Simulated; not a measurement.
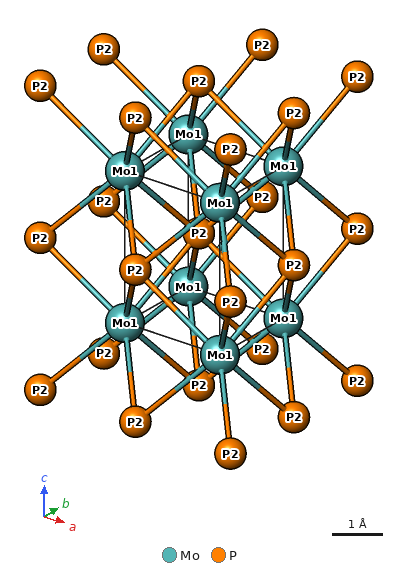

A crystal of MoP (set up in P-6m2), before the relaxation. A ball-and-stick model of the cell of the calculation, seen slightly off an axis.

The calculation used an electronic-structure code, DFT PBE, scalar-relativistic, plane waves, PAW.

The input:
```yaml
crystal:
  lattice:
    - [3.23475504, 0.0, 0.0]
    - [-1.61737752, 2.80138016, 0.0]
    - [0.0, 0.0, 3.18227887]
  atoms:
    - { symbol: Mo, position: [0.0, 0.0, 0.0] }
    - { symbol: P, position: [0.33333334, 0.66666669, 0.5] }
basis:
  ecutwfc: 420
kpoints:
  mp_grid: { grid: [21, 21, 18] }
hamiltonian:
  xc: pbe
scf:
  occupations: { method: gaussian, width: 0.1 }
output:
  forces: true
  stress: true
  eigenvalues: true
relax:
  adjacent_minimum: "off"
  f_tol: 0.01
  max_steps: 80
  cell: { stress_tol: 0.05 }
```

Command:
```bash
dft run input.yaml --threads 1 --pin off --max-ram 2048MiB --backend cpu --events-out ev --progress --plain --runs-dir out
```

**Where does the relaxation end?**

The energy falls by 0.7 meV per atom in 3 accepted moves (4 points after the start). All forces vanish by symmetry, so only the cell relaxes. Pressure: 1.86 GPa at the start and 0.02 GPa at the end. The SCF was repeated once at an unchanged geometry on a basis and grid sized afresh for the cell, which shifted the energy by less than 0.05 meV per atom at most. No atom moves by more than 0.005 Å relative to the cell. Cell: a = b 3.235 → 3.240 Å (+0.2 %), c 3.182 → 3.196 Å (+0.4 %). Volume +0.8 %. Near-neighbour distances that change, for instance: Mo1–P2 2.453 → 2.460 Å. The space group stays P-6m2 (No. 187). The run took 72 s on 1 thread of Intel(R) Xeon(R) Platinum 8488C (Sapphire Rapids), with other jobs on the host, peak memory 0.67 GiB.
